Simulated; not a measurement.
**CSO: density, localisation and related maps**

Input file:

```
crystal:
  lattice:
    - [3.2939890256, 1.9017854506, 2.0235195782]
    - [-3.2939890256, 1.9017854506, 2.0235195782]
    - [0.0, -3.8035709013, 2.0235195782]
  atoms:
    - { symbol: S, position: [0.538992, 0.532897, 0.553942] }
    - { symbol: O, position: [0.970912, 0.980961, 0.992661] }
    - { symbol: C, position: [0.782883, 0.822324, 0.813248] }
hamiltonian:
  xc: pbe
  pseudopotentials: { kind: nc, accuracy: stringent }
  dispersion: d3bj
kpoints:
  mp_grid: { grid: [7, 7, 7] }
scf:
  occupations: { method: cold, width: 0.05 }
output:
  forces: true
  stress: true
  write_density: true
  write_potential: true
  elf: true
  volumetric_format: npy
relax:
  f_tol: 0.01
  max_steps: 40
```

Launched as:

```sh
dft run input.yaml --threads 2 --pin off --max-ram 5120MiB --backend cpu --events-out ev --progress --plain --runs-dir out
```

Below, planes, directions and counts refer to the conventional cell (a = 6.59 Å, b = 6.59 Å, c = 6.07 Å, α = 90.00°, β = 90.00°, γ = 120.00°).

The fields are those of the relaxed geometry.

Space group R3m; a structure from a database of computed crystals, not necessarily the ambient phase; changed on purpose from its base cell (atoms moved at random by about 0.15 A).

These are results of Kohn-Sham DFT of a periodic cell, PBE with D3(BJ), PseudoDojo stringent, not measurements.

In a pseudopotential calculation such maps are meaningful between the atoms, not at the nuclei.

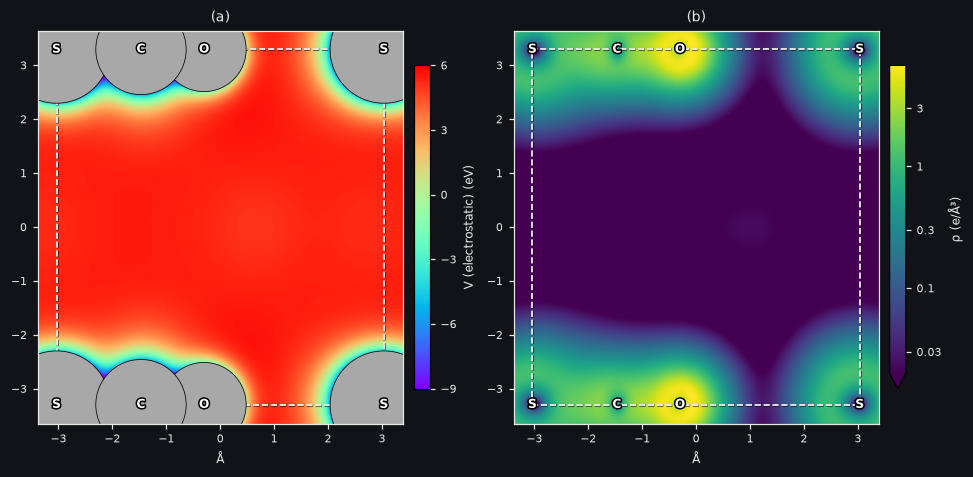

Figure 1. (a) electrostatic potential (local pseudopotential plus Hartree) felt by an electron; (b) valence electron density on the (11̄0) plane of the conventional cell. Grey discs cover the atomic cores in the potential map.

Question: What do the fields say about this system?

Answer: The plane passes through S, O and C nuclei.
C–O (1.17 Å): the density is about 3.7 e/Å³ at the midpoint.
C–S (1.57 Å): ρ at the midpoint is about 1.7 e/Å³.
The density dies away to nearly zero in the voids.
Outside the cores the potential energy rises away from the atoms and is highest about 1.5 Å from the nearest atoms; its zero is arbitrary.

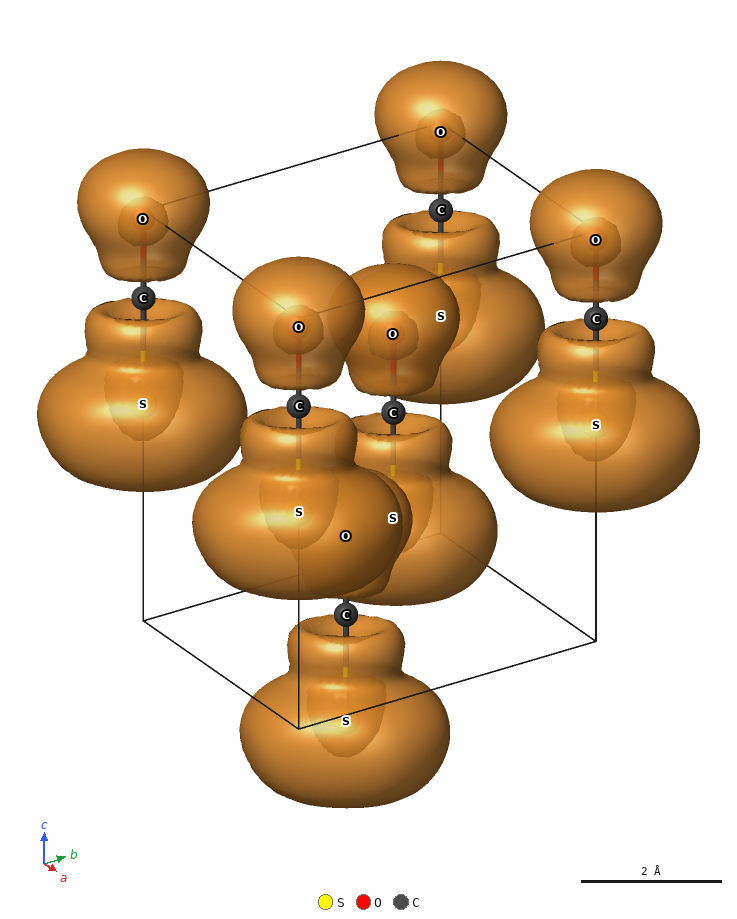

Figure 2. Isosurface of the electron localisation function at 0.7 (orange), seen slightly off an axis. Core shells and regions of very low density are left out. Sticks mark near contacts.

Question: Where are the electrons localised?

Answer: The ELF exceeds this value in three regions on O in which the atom's valence shell and bonds are merged and three regions on S in which the atom's valence shell and bonds are merged, counted in one cell of 9 atoms. Regions shared between cells count once.


C–O (1.17 Å): the ELF peaks at about 0.85 between the atoms (inside overlapping core regions, so only a guide): a short, multiple covalent bond. C–S (1.57 Å): the ELF peaks at about 0.85 between the atoms; a covalent bond.

Question: Does the calculation make it a metal, or give it a gap?

Answer: It is gapped, with a Kohn–Sham gap of 4.9 eV on the k-point mesh, an upper bound to the gap of this method.

Time and hardware: the PBE+D3(BJ) relaxation behind this (3 atoms in its input) took 94 s on 2 threads of AMD EPYC 9R45 (Zen 5). The host was shared with other jobs. The program was a development build.
